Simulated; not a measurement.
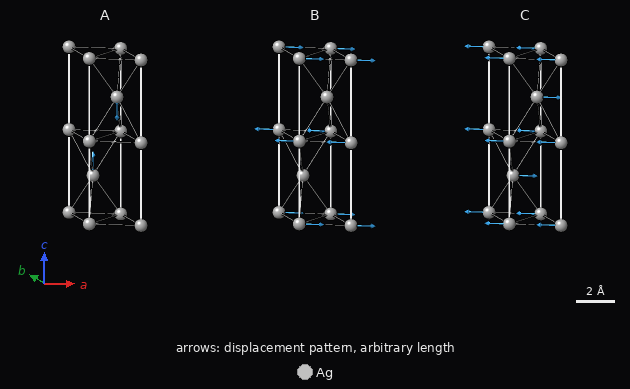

Three optical modes of a crystal of Ag relaxed at 11 GPa at the zone centre, in no order (one member of each degenerate set). The blue arrows give the relative displacements of the atoms. A ball-and-stick model of the cell of the calculation, seen slightly off an axis.

All numbers below come from DFT PBEsol, scalar-relativistic, plane waves, PAW. (plane-wave cutoff 420 eV; k-point mesh 18 × 18 × 6; occupations fermi dirac; smearing width 0.15 eV; target pressure 11 GPa; no spin polarisation)

The frequencies depend somewhat on the k-mesh and the smearing.

> Rank the modes by frequency, softest first.

B (64 cm⁻¹), C (87 cm⁻¹), A (155 cm⁻¹). B, E₂u: The Ag (2c) atoms stay at rest; all motion is along a; atoms of one kind move against one another, with no net shift of their sublattice. C, E₁u: The Ag (2c) sublattice moves against the Ag (2a) sublattice, along a. A, B₁g: The Ag (2a) atoms stay at rest; all motion is along c; atoms of one kind move against one another, with no net shift of their sublattice. The crystal is metallic in this run.

Timing: the PBEsol phonon run behind this took 8.4 min on one thread of Intel Xeon 6975P-C (Granite Rapids), with a peak memory of 2.9 GiB. The command was `dft run input.yaml --threads 1 --pin off --max-ram 3072MiB --backend cpu --events-out ev --progress --plain --runs-dir out`. The host was shared, so the time is rough. The program was a development build.
